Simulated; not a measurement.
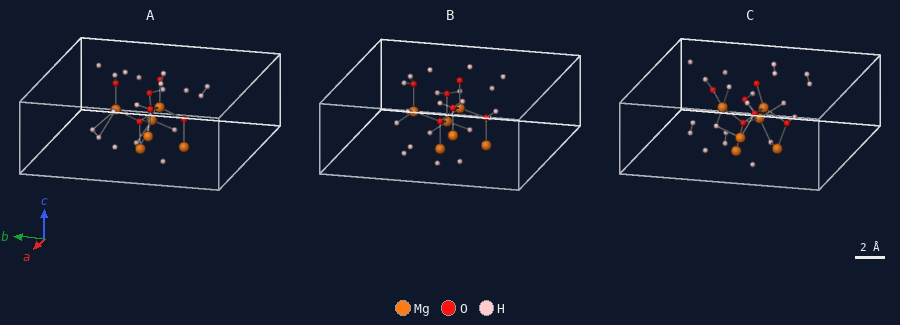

3 geometries from one relaxation of a wire of composition Mg3H8O3, in shuffled order. Style: ball-and-stick. Shown: the cell of the calculation, with the vacuum cut short (origin shifted), from a free direction.

Case: wire along [0 0 1], 12 atoms a period, capped with H.

The calculation used DFT PBE, scalar-relativistic, plane waves, PAW. Settings: plane-wave cutoff 420 eV; k-point mesh 1 × 1 × 7; occupations gaussian; smearing width 0.05 eV; no spin polarisation; cell relaxed at fixed a, b, alpha, beta, gamma; force threshold 0.02 eV/Å; at most 45 steps.

### Put them in the order of the run, from the start to the converged end.

B, A, C. They are steps 0, 15, 35, at +9.387 eV per cell of the calculation, +2.152 eV per cell of the calculation relative to the last. The largest moves relative to the centre of the atoms, 2.14 Å, are those of H atoms. Largest moves by element: H 2.14 Å, Mg 1.07 Å, O 0.47 Å. Along the periodic axis the drawn cell goes c 5.118 → 5.163 Å (+0.9 %). Among the contacts that change: H–O 0.970 → 3.210 Å, H–Mg 3.924 → 1.986 Å, H–H 2.473 → 0.753 Å, H–Mg 1.720 → 3.111 Å. New near contacts form, among them: H–H (2.47 → 0.75 Å), H–Mg (3.92 → 1.99 Å). Near contacts open, among them: H–Mg (1.72 → 3.11 Å), H–O (0.97 → 3.21 Å). Among the angles between lasting bonds that change: O–Mg–H 106.1° → 145.5°, Mg–O–Mg 112.6° → 88.3°, Mg–O–Mg 106.1° → 128.7°. Over 31 accepted moves (35 points after the start) the energy falls by 9.387 eV per cell of the calculation. Largest force component: 1.4 eV/Å at the start, 0.011 eV/Å at the end. The line search rejected the trial steps at points 9, 25, 29 of the run, counted from 0. At 1 point the geometry stayed and the basis and grid were re-selected for the new cell (energy shift of 6.5 meV per cell of the calculation at most each time). Cost: 6.8 min on 4 threads of Intel(R) Xeon(R) 6975P-C (Granite Rapids), on a shared host, peak memory 2.4 GiB.
